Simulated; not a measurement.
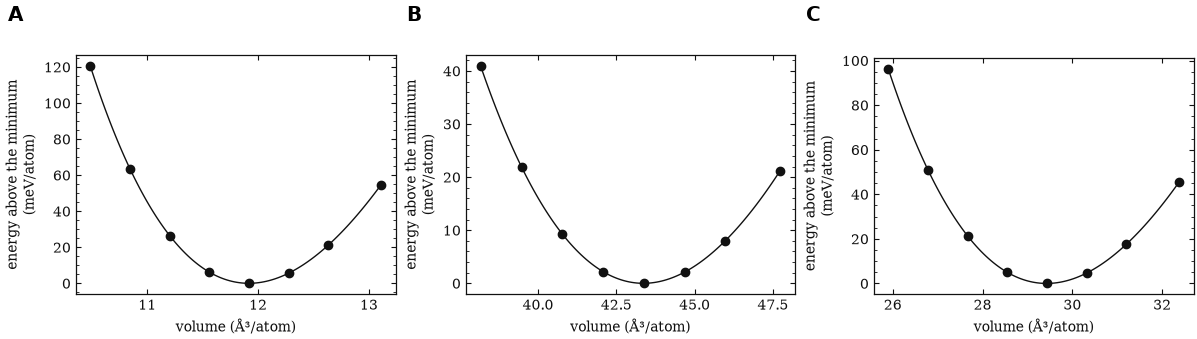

Each panel shows the energy above the minimum against volume for one of these solids: Ca, P6_3/mmc (No. 194); GaNi, Pm-3m (No. 221); Sb, Pm-3m (No. 221).

Computed with an electronic-structure code: third-order Birch-Murnaghan fit to density functional energies at scaled volumes of the given relaxed cell, shape and atoms relaxed at each volume; energies count from the fitted minimum; plane waves with PAW datasets, Γ-centred k mesh. Level: r2SCAN, no spin polarisation.

### Which panel belongs to which solid?

A is GaNi (energy above the minimum from 0.0 meV/atom to 120.4 meV/atom, V0 11.92 Å³/atom, B0 176 GPa); B is Ca (energy above the minimum from 0.0 meV/atom to 40.9 meV/atom, V0 43.36 Å³/atom, B0 17.7 GPa); C is Sb (energy above the minimum from 0.0 meV/atom to 96.3 meV/atom, V0 29.43 Å³/atom, B0 58.3 GPa).

For GaNi, limits of the calculation: no spin polarisation, a magnetic state may lie lower.

Run times: 24 of the runs behind this took 4.9 to 43 s of wall time each (median 10 s), on one thread of Arm Neoverse V1 or virtual AMD Turin (Zen 5). The hosts were shared, and the program was a development build.
